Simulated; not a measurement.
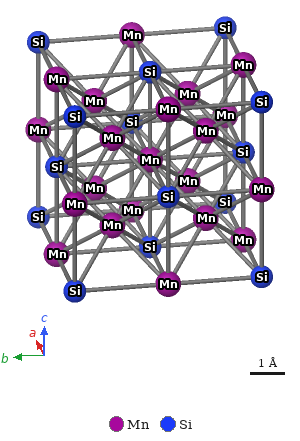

Normal modes of crystalline Mn3Si, at the zone centre. Style: ball-and-stick. Shown: the conventional cell (4 times the calculation's cell), from a free direction. Lengths and directions refer to the drawn axes.

All numbers below come from an electronic-structure code, DFT PBE, scalar-relativistic, plane waves, PAW.

Input file:
```yaml
crystal:
  lattice:
    - [0.0, 2.8194711205, 2.8194711205]
    - [2.8194711205, 0.0, 2.8194711205]
    - [2.8194711205, 2.8194711205, 0.0]
  atoms:
    - { symbol: Mn, position: [0.5, 0.5, 0.5], spin: -2.61 }
    - { symbol: Mn, position: [0.25, 0.25, 0.25], spin: 0.78 }
    - { symbol: Mn, position: [0.75, 0.75, 0.75], spin: 0.78 }
    - { symbol: Si, position: [0.0, 0.0, 0.0] }
basis:
  ecutwfc: 420
kpoints:
  mp_grid: { grid: [14, 14, 14] }
hamiltonian:
  xc: pbe
scf:
  occupations: { method: gaussian, width: 0.2 }
output:
  eigenvalues: true
  populations: true
magnetization:
  spin_polarized: true
phonons:
  method: dfpt
  eigenvectors: true
```

Run as
```bash
dft run input.yaml --threads 1 --pin off --max-ram 2560MiB --backend cpu --events-out ev --progress --plain --runs-dir out
```

The frequencies depend somewhat on the k-mesh and the smearing.

> Which optical modes does it have, at what frequencies, and is it stable there?

The calculation's cell holds 4 atoms, so there are 9 optical modes, in 3 levels. The optical modes span 2T₁u + T₂g. No level is unstable.

| level | symmetry | frequency (cm⁻¹) | activity |
| --- | --- | --- | --- |
| 1 | T₁u | 226 | infrared-active |
| 2 | T₂g | 298 | Raman-active |
| 3 | T₁u | 346 | infrared-active |

In this calculation the crystal has no gap, so free carriers would screen its infrared response.

The displacement patterns (one member of each degenerate set):

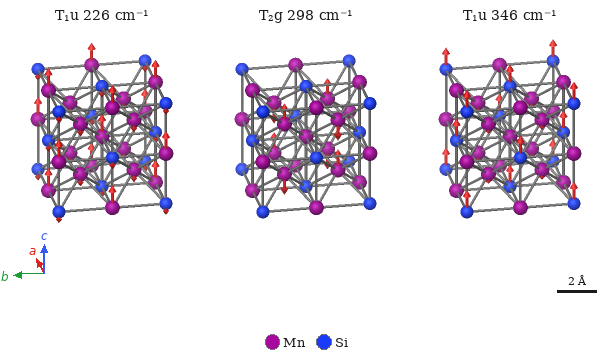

The PBE phonon run behind this needed 16 min on one thread of Intel Xeon at 2.5 GHz (Skylake/Cascade Lake), with a peak memory of 1.6 GiB. The host was shared, and the program was a development build.
